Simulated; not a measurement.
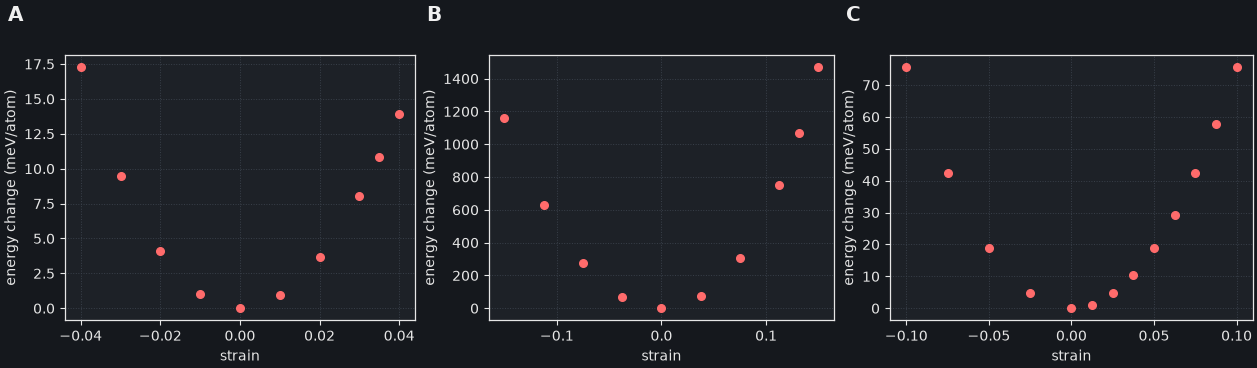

Each panel shows the energy change against strain for one of these solids: Al₃GaN₄, P-43m (No. 215), 10.7 Å³/atom, strain pattern [0, 0, 0, 0, 1, 0]; Ta₂O₅, Cmmm (No. 65), 13.8 Å³/atom, strain pattern [1, -1, 0, 0, 0, 0]; ZnS, P6_3mc (No. 186), 19.6 Å³/atom, strain pattern [1, 0, 0, 0, 0, 0].

Calculation: homogeneous strain of a crystal along one Voigt pattern with engineering shear, fractional coordinates fixed, by plane-wave density functional theory with PAW datasets, free energies less that of the undisturbed cell, pressure positive in compression; scalar-relativistic. Level: r2SCAN, no spin polarisation.

Which panel belongs to which solid?

A is ZnS (energy change from 0.00 meV/atom to 17.26 meV/atom); B is Ta₂O₅ (energy change from 0 meV/atom to 1469 meV/atom); C is Al₃GaN₄ (energy change from 0.00 meV/atom to 75.52 meV/atom).

For Ta₂O₅, limits of the calculation: atoms far too close at some points of the scan.

Timing: 29 of the runs behind this (r2SCAN single point; inputs of 7 to 8 atoms) needed 7.2 to 23 s of wall time each (median 12 s), on 2 threads of various Arm Neoverse and Intel Xeon processors. The hosts were shared with other jobs. The program was a development build.
